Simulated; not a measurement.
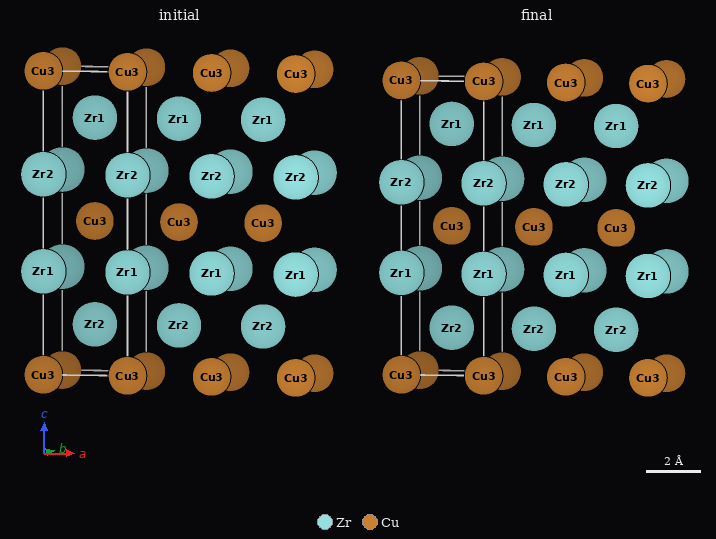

The structure of solid Zr2Cu (a generated structure, set up in I4/mmm) (coarse preliminary run) before (left) and after (right) a relaxation, at one scale.

The picture is a spheres-only view of the conventional cell (2 times the calculation's cell), repeated 3 × 1 × 1 with one cell outlined, seen from a free direction. Lengths and directions refer to the drawn axes.

Case: Au → Cu on all its sites, cell and atoms relaxed.

Method: DFT PBEsol, scalar-relativistic, plane waves, PAW.

The input:
```yaml
crystal:
  lattice:
    - [-1.6234929269, 1.6234929269, 5.7330936968]
    - [1.6234929269, -1.6234929269, 5.7330936968]
    - [1.6234929269, 1.6234929269, -5.7330936968]
  atoms:
    - { symbol: Zr, position: [0.3401862343, 0.3401862343, 0.0] }
    - { symbol: Zr, position: [0.6598137657, 0.6598137657, 0.0] }
    - { symbol: Cu, position: [0.0, 0.0, 0.0] }
basis:
  ecutwfc: 420
kpoints:
  mp_grid: { grid: [8, 8, 8] }
hamiltonian:
  xc: pbesol
scf:
  occupations: { method: gaussian, width: 0.1 }
output:
  forces: true
  stress: true
  eigenvalues: true
relax:
  adjacent_minimum: "off"
  f_tol: 0.05
  max_steps: 60
  cell: { stress_tol: 0.5 }
```

Command:
```bash
dft run input.yaml --threads 1 --pin off --max-ram 2560MiB --backend cpu --events-out ev --progress --plain --runs-dir out
```

Summarise the run.

Answer. The energy falls by 51.2 meV per atom in 2 accepted moves (4 points after the start). Largest force component: 0.78 eV/Å at the start, 0.0015 eV/Å at the end. The pressure goes from −6.76 to 0.47 GPa. The line search rejected the trial step at point 1 of the run. At 1 point the geometry stayed and the basis and grid were re-selected for the new cell (energy shift of 0.3 meV per atom at most each time). The largest moves relative to the cell, 0.066 Å, are those of Zr1 and Zr2. Zr2 goes along −c. Cu stays in place. The drawn cell changes as follows: a = b 3.247 → 3.174 Å (−2.3 %), c 11.466 → 11.104 Å (−3.2 %); the volume changes by −7.5 %. Among the contacts that change: Zr1–Zr2 3.665 → 3.417 Å, Zr1–Cu3 2.938 → 2.820 Å, Zr1–Zr1 3.247 → 3.174 Å, Cu3–Cu3 3.247 → 3.174 Å. The space group stays I4/mmm (No. 139).

The PBEsol cell relaxation behind this (3 atoms in its input) took 29 s on one thread of Arm Neoverse V1, with a peak memory of 0.39 GiB. The host was shared, so the time is rough. The program was a development build.
